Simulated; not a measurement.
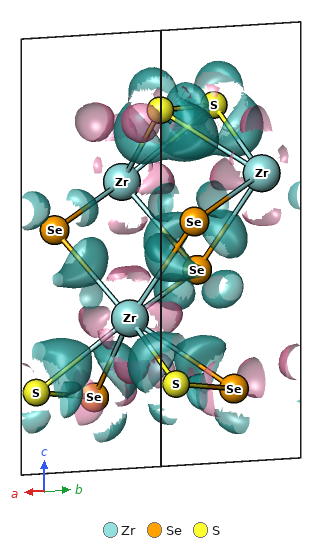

*Zr2Se3S3. Bonding charge density, ρ(crystal) − Σ ρ(neutral atoms): teal surfaces at +0.05 and pink ones at −0.05 e/Å³, in the conventional cell seen along [110] (the regions close to the nuclei are left out). Cores are masked to 1.0 Å (Zr), 0.8 Å (Se) and 0.7 Å (S).*

Space group Pm. The cell comes from a database of computed structures, not from a measurement.

The calculation used an electronic-structure code, DFT PBE, scalar-relativistic, plane waves, PAW.

In a PAW calculation such maps are meaningful between the atoms, not at the nuclei.

Q: What does the deformation density say about the bonding?

A: S–S (2.08 Å): Δρ is +0.11 e/Å³ at the midpoint, where it peaks: a build-up of bond charge. S–Se (2.23 Å): Δρ is +0.07 e/Å³ at the midpoint. S–Zr (2.63 Å): Δρ is +0.08 e/Å³ at the midpoint. Se–Zr (2.76 Å): Δρ is +0.09 e/Å³ at the midpoint. Over the whole cell, outside the masked cores, the largest gain, 0.13 e/Å³, lies 1.0 Å from a sulfur nucleus, and the largest loss lies at the edge of the masked core of S. In all about 0.23 e an atom is rearranged against the free atoms. Bader charges: Zr +1.91, Se −0.96 to −0.29 and S −0.63 to −0.49 e.

Cost of the run: 67 s on 2 threads of Arm Neoverse V2 (shared host), peak memory 0.76 GiB.
